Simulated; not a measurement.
CsI, space group Fm-3m (No. 225), a = 5.594 Å, b = 5.594 Å, c = 5.594 Å, α = 90.00°, β = 90.00°, γ = 90.00°

```json
{"site": "Cs", "Wyckoff": "4a", "x": "0.0000", "y": "0.0000", "z": "0.0000"}
{"site": "I", "Wyckoff": "4b", "x": "0.5000", "y": "0.0000", "z": "0.0000"}
```

Source: the geometry relaxed at a target pressure of 90 GPa with the program, DFT PBEsol, scalar-relativistic, plane waves, PAW.

Describe the coordination of Cs.

Answer. CsI6: an essentially ideal octahedron (coordination number 6, S = 0.00; next best trigonal prism, S = 16.7). Bonds: 6 × Cs–I 2.80 Å. The next neighbour, not counted, lies at 3.96 Å.

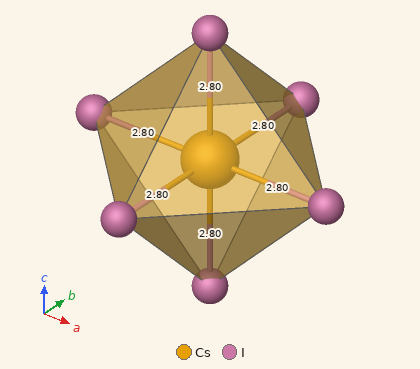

The polyhedron about Cs. Continuous shape measures are computed against ideal polyhedra (0 is ideal; above about 3 the distortion is strong).

Cost: the run behind this (2 atoms in its input) needed 17 s (wall time) on one thread (processor not recorded). The program was a development build.
